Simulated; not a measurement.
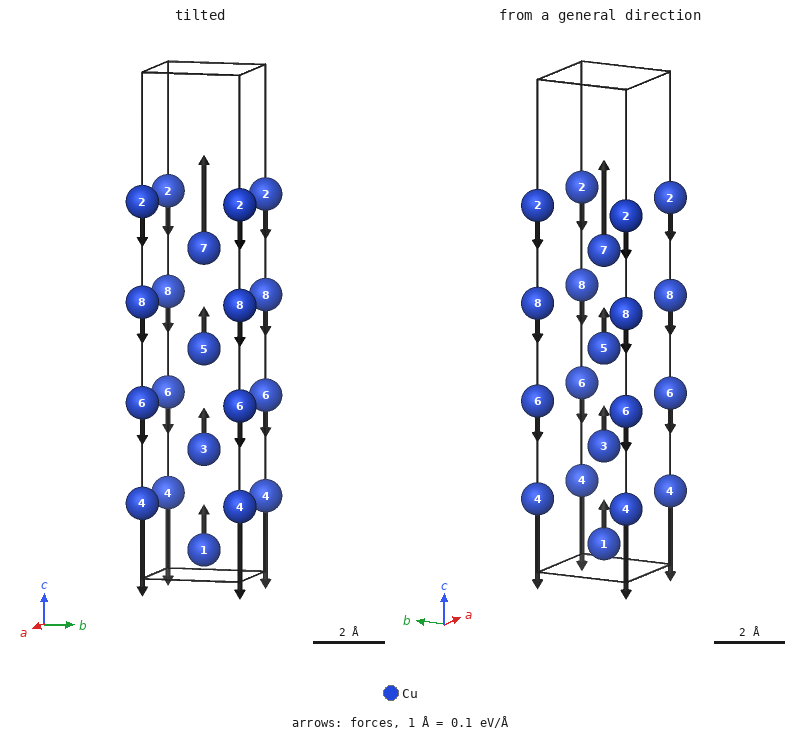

Crystal structure, spheres-only style, seen slightly off an axis and from a general direction. The lines enclose the simulation cell; boundary atoms appear with their images. The arrows are the computed forces on the atoms.

System: Cu. Computational set-up: DFT PBEsol, scalar-relativistic, plane waves, PAW, wavefunction cutoff 420 eV, k-mesh 21×20×5, Gaussian smearing of 0.15 eV, no spin polarisation.

### Judging by the arrows, is the geometry relaxed?

No. The atoms still feel forces of up to about 0.22 eV/Å, far above a usual threshold of 0.01 to 0.03 eV/Å.

### Identify the atom with the maximum force.

Cu4 and Cu7, about 0.22 eV/Å.

The model was built from a structure listed in the Materials Project. The crystal was then opened or pressed together across a cut. It was the input of a calculation with the program.

The PBEsol single point behind this (8 atoms in its input) took 2 min of wall time on 2 threads of Intel Xeon Platinum 8259CL (Skylake/Cascade Lake), with a peak memory of 2.4 GiB. The host was shared, so the time is rough. The program was a development build.
